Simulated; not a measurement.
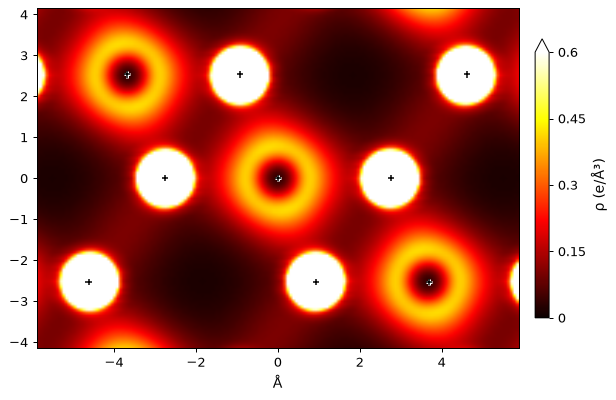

The valence charge density (pseudo) on a plane through atoms (crosses mark nuclei in the plane).

Method: DFT, HSE06, plane waves, PAW.

Candidates:
A. Mg₂Si, a = 4.39 Å, b = 4.39 Å, c = 11.07 Å, α = 90.00°, β = 90.00°, γ = 120.00°. Space group R-3m; started from the antifluorite prototype, which need not be the ambient phase; changed on purpose from its base cell (epitaxial 111 strain -2.0%); computed pressure about 2 GPa in this cell.
B. BaTiO₃, a = 3.85 Å, b = 3.85 Å, c = 4.37 Å, α = 90.00°, β = 90.00°, γ = 90.00°. Space group P4mm; a structure from a database of computed crystals, not necessarily the ambient phase; started from the database structure prototype, which need not be the ambient phase; changed on purpose from its base cell (epitaxial xy strain -3.0%); not relaxed (largest force 0.3 eV/Å); computed pressure about 3 GPa in this cell; computed without spin polarisation.
C. ZrO₂, a = 5.09 Å, b = 5.09 Å, c = 5.09 Å, α = 90.00°, β = 90.00°, γ = 90.00°. Space group Fm-3m; started from the fluorite prototype, which need not be the ambient phase; computed pressure about −3 GPa in this cell.

Q: Which candidate gave the map?

A: Candidate A: Mg₂Si on the (110) plane of the conventional cell, which holds Si and Mg. Mg–Si (2.70 Å): the density is about 0.24 e/Å³ at the midpoint. Mg–Si (2.76 Å): ρ at the midpoint is about 0.23 e/Å³, with its minimum of 0.17 e/Å³ about 1.1 Å from Mg.

Cost: 3 timed runs behind this (HSE06 single point; inputs of 3 to 5 atoms) needed 16 to 29 s of wall time each, on one NVIDIA H100 GPU, with 2 threads of AMD EPYC 7R13 (Zen 3). The hosts were shared, so the times are rough. The program was a development build.
